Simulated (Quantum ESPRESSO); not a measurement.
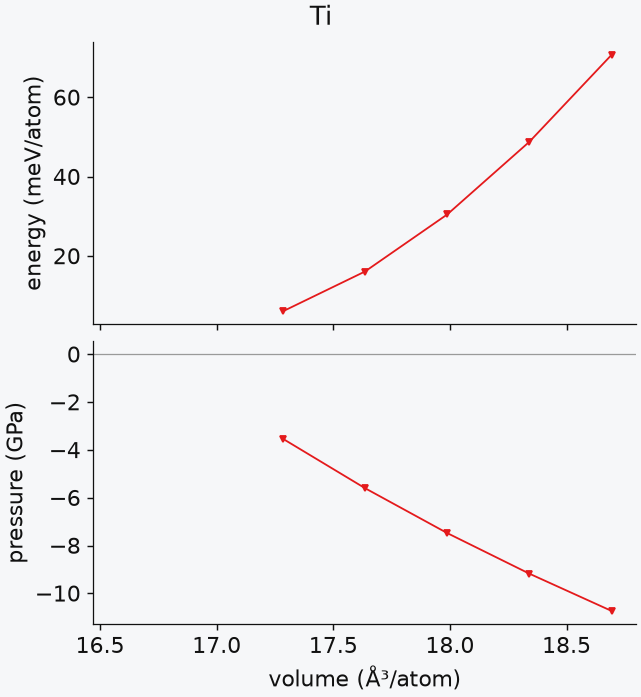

The plot gives the computed energy and pressure against volume for Ti, space group P6_3/mmc (No. 194).

Cell as given: a = 2.950 Å, b = 2.950 Å, c = 4.680 Å, α = 90.00°, β = 90.00°, γ = 120.00°; 2 atoms.

How it was computed, with Quantum ESPRESSO 7.5: plane-wave DFT, no spin polarisation; energies at scaled volumes of the given cell, shape and fractions fixed, counted from the fit's minimum, third-order Birch-Murnaghan fit. Level: PBEsol.

- k mesh: 10×10×6
- occupations: Fermi–Dirac
- smearing width: 0.05 eV
- potentials: PseudoDojo 0.4.1 SR PBEsol standard
- wave cutoff: 1143 eV
- density cutoff: 4572 eV

The points at volume 16.58 Å³/atom and 16.93 Å³/atom are left out of the plot. What values does the calculation give there?

```
volume (Å³/atom)  energy (meV/atom)  pressure (GPa)
           16.58               0.65            1.21
           16.93               0.73           -1.27
```

Keep in mind: the atomic fractions, and in a volume scan the shape, are frozen while scaling, which makes layered, chain and framework solids too stiff.

Cost: the PBEsol equation of state behind this (2 atoms in its input) took 6.2 min of wall time on one thread of Arm Neoverse V1. The command was `OMP_NUM_THREADS=1 pw.x -in pw.in > pw.out`. The host was shared, so the time is rough.
